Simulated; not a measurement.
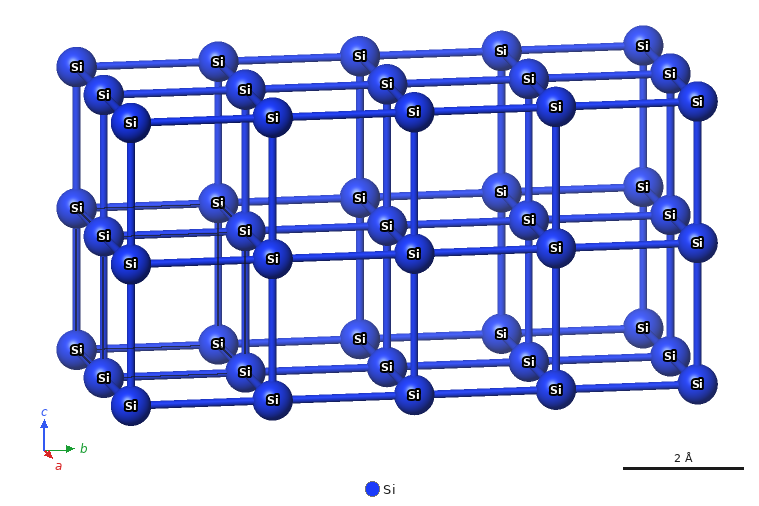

A ball-and-stick rendering, viewed slightly off an axis. The solid frame is a single conventional unit cell within a 2×4×2 block.

Si, space group Pm-3m (No. 221), a = 2.41 Å, b = 2.41 Å, c = 2.41 Å, α = 90.00°, β = 90.00°, γ = 90.00°.

Electronic-structure method: DFT LDA, scalar-relativistic, plane waves, PAW. Parameters: E_cut = 420 eV, k-points about 0.11 Å⁻¹ apart, Gaussian smearing of 0.15 eV, no spin polarisation.

Question: Is it conducting or gapped at this level?

Answer: No gap: in this calculation bands cross the Fermi level.

Question: How far is the cell from zero pressure?

Answer: The computed pressure is 15.9 GPa (compressed: it would expand).

It derives from a structure listed in the Materials Project. The cell was then strained or its atoms displaced on purpose. It went into a calculation with the program.

At this level of theory the cell isn't at rest (compressed, at 16 GPa), so its distances can differ from those at equilibrium, the more so the softer the solid.

Timing: the LDA single point behind this took 3.4 s of wall time on one thread (processor not recorded). Launch command: `dft run input.yaml --threads 1 --pin off --max-ram 1228MiB --backend cpu --events-out ev --progress --plain --runs-dir out`. The program was a development build.
